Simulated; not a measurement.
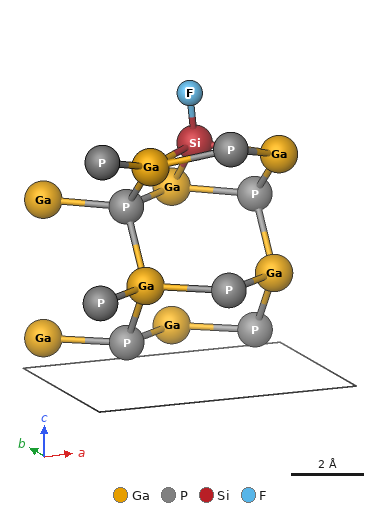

Starting structure of a slab of composition Ga$_{8}$SiP$_{8}$F (cut from the F-43m phase). Style: ball-and-stick. Shown: the cell of the calculation, outlined in the plane, without the vacuum (origin shifted), slightly off an axis.

Case: SiF put at a hollow Ga-Ga-P site. The slab is the (1 1 0) face of GaP with SiF on it. 8 atoms are held fixed.

The calculation used DFT PBE, scalar-relativistic, plane waves, PAW.

Input file:
```yaml
crystal:
  lattice:
    - [7.7853497811, 0.0, 0.0]
    - [0.0, 5.5050736241, 0.0]
    - [0.0, 0.0, 26.3890123358]
  atoms:
    - { symbol: Ga, position: [0.25, 0.5, 0.3221037563] }
    - { symbol: Ga, position: [0.75, 0.5, 0.3221037563] }
    - { symbol: P, position: [0.5, 0.25, 0.3221037563] }
    - { symbol: P, position: [0.0, 0.25, 0.3221037563] }
    - { symbol: Ga, position: [0.5, 0.0, 0.3958593566] }
    - { symbol: Ga, position: [0.0, 0.0, 0.3958593566] }
    - { symbol: P, position: [0.75, 0.75, 0.3958593566] }
    - { symbol: P, position: [0.25, 0.75, 0.3958593566] }
    - { symbol: Ga, position: [0.75, 0.5006547751, 0.4732603433] }
    - { symbol: Ga, position: [0.25, 0.5006547751, 0.4732603433] }
    - { symbol: P, position: [0.0, 0.2542376249, 0.470271138] }
    - { symbol: P, position: [0.5, 0.2542376249, 0.470271138] }
    - { symbol: Ga, position: [0.0, -0.0636923172, 0.528652081] }
    - { symbol: Ga, position: [0.5, -0.0636923172, 0.528652081] }
    - { symbol: P, position: [0.25, 0.7254216732, 0.5508307739] }
    - { symbol: P, position: [0.75, 0.7254216732, 0.5508307739] }
    - { symbol: Si, position: [0.75, 0.1993456796, 0.5356729501], spin: 1.0 }
    - { symbol: F, position: [0.7098768758, 0.1284266685, 0.5944095175] }
basis:
  ecutwfc: 420
kpoints:
  mp_grid: { grid: [4, 5, 1] }
hamiltonian:
  xc: pbe
scf:
  occupations: { method: gaussian, width: 0.05 }
output:
  forces: true
  eigenvalues: true
  populations: true
  write_density: true
  write_potential: true
  elf: true
  volumetric_format: npy
magnetization:
  spin_polarized: true
relax:
  adjacent_minimum: "off"
  f_tol: 0.03
  max_steps: 70
  constraints: [{ sites: [0, 1, 2, 3, 4, 5, 6, 7] }]
efield:
  axis: 3
  dipole_correction: true
  ramp_width: 0.04
```

Launched with:
```bash
dft run input.yaml --threads 4 --pin off --max-ram 10240MiB --backend cpu --events-out ev --progress --plain --runs-dir out
```

Q: Predict the outcome.

A: After 12 geometry steps the energy has fallen by 3.256 eV per cell of the calculation. Largest force component left free by the constraints: 2.3 eV/Å at the start, 0.017 eV/Å at the end. F18 moves most: 1.76 Å at 43° to the normal (+c side). Largest moves by element: F 1.76 Å, Si 1.35 Å, Ga 0.51 Å, P 0.23 Å. The cell stays as it was. Among the contacts that change: P11–Si17 2.619 → 3.579 Å, Ga9–Si17 2.338 → 3.200 Å, P16–Si17 2.639 → 3.488 Å, P16–Si17 (another image) 2.924 → 2.365 Å. Near contacts open, among them: Ga9–Si17 (2.34 → 3.20 Å). Among the angles between lasting bonds that change: Ga14–Si17–F18 77.1° → 116.6°, Ga13–Si17–F18 94.8° → 116.8°, P11–Ga13–Si17 66.6° → 87.8°.

After the run, drawn alike:

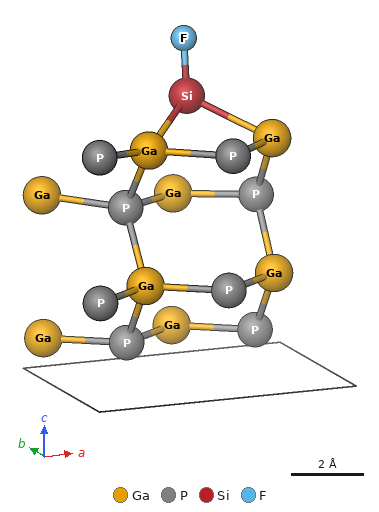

Limits of the set-up: the periodic images lie only 5.5 Å apart, so the values are limited by the cell's size.

Run time: the PBE relaxation behind this (18 atoms in its input) took 24 min (wall time) on 4 threads of Intel Xeon Platinum 8375C (Ice Lake), with a peak memory of 3.8 GiB. The host was shared, and the program was a development build.
